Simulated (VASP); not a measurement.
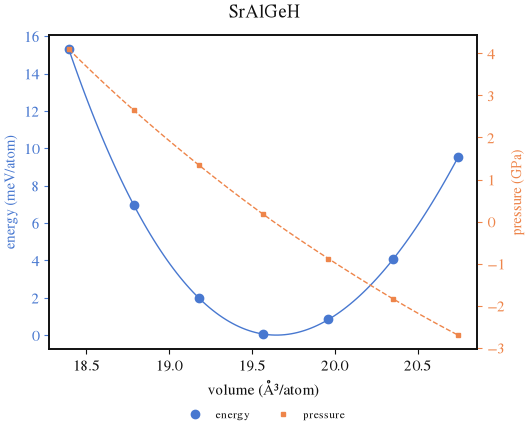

Method: plane-wave DFT, no spin polarisation; energies at scaled volumes of the given cell, shape and fractions fixed, counted from the fit's minimum, third-order Birch-Murnaghan fit (VASP 6.6.1). Level: PBE.

- k mesh: 7×7×6
- occupations: Fermi–Dirac
- smearing width: 0.05 eV
- potentials: VASP PAW PBE potentials, recommended
- wave cutoff: 520 eV

Cell as given: a = 4.266 Å, b = 4.266 Å, c = 4.967 Å, α = 90.00°, β = 90.00°, γ = 120.00°; 4 atoms.

**Figure.** Energy and pressure against volume for SrAlGeH, space group P3m1 (No. 156).

A third-order Birch–Murnaghan fit gives V0 = 19.65 Å³/atom, B0 = 54.8 GPa and B′ = 4.2. The energy is 15.29 meV/atom at volume 18.40 Å³/atom and 9.53 meV/atom at 20.74 Å³/atom; the lowest computed point is at volume 19.57 Å³/atom (0.05 meV/atom). The pressure falls from 4.10 GPa at volume 18.40 Å³/atom to −2.70 GPa at 20.74 Å³/atom, and changes sign near 19.63 Å³/atom.

Caveats: shape and atomic fractions are frozen while scaling, which makes layered, chain and framework solids too stiff.

Wall-clock times with 4 atoms in the input: PBE equation of state (7 runs), 49 s to 6.4 min each; PBE single point, 62 s. They ran on one MPI rank of Intel Xeon Platinum 8488C (Sapphire Rapids). Launch command: `mpirun -np 1 vasp_std > vasp.out`. The times give a sense of scale, and aren't a controlled comparison. The hosts were shared with other jobs.
